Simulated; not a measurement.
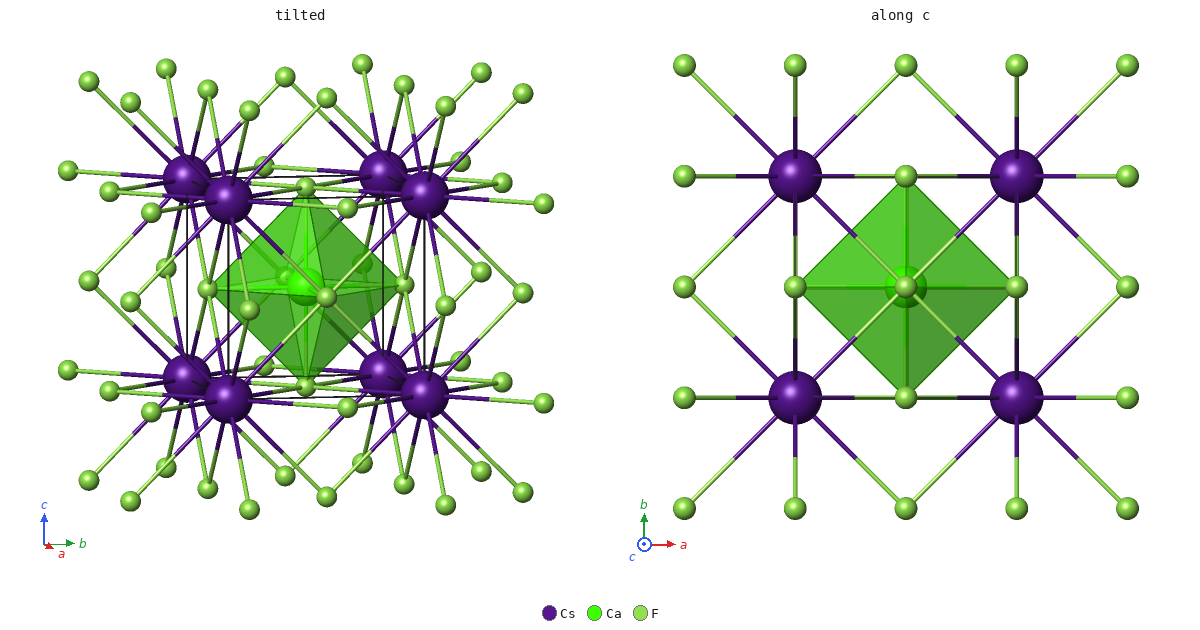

Crystal structure, polyhedral style, seen slightly off an axis and along the c axis. The parallelepiped is the conventional unit cell. Some neighbours outside the box are added.

The lattice constants are a = 4.58 Å, b = 4.58 Å, c = 4.58 Å, α = 90.00°, β = 90.00°, γ = 90.00°.

The composition is CsCaF₃.

State the space group and its number.

Pm-3m (No. 221), with Cs on 1a, Ca on 1b and F on 3c.

Which known structure type is this?

Cubic perovskite.

What is the coordination of Cs?

Each Cs has twelve F in a cuboctahedral arrangement at about 3.2 Å.

Give the coordination environment of Ca.

Six F in an octahedral arrangement at about 2.3 Å.

Describe the bonded network.

The bonds build a three-dimensional framework.

How do the coordination polyhedra connect to each other, and what are they?

The polyhedra are CaF6 octahedra; they share corners.

The model was built from a structure listed in the Materials Project. Atoms and cell were optimised with the program, DFT PBE, scalar-relativistic, plane waves, PAW.

Run time: the PBE cell relaxation behind this (5 atoms in its input) took 2.5 s (wall time) on 8 threads of Arm Neoverse V2, with a peak memory of 0.48 GiB. The host was shared, so the time is rough. The program was a development build.
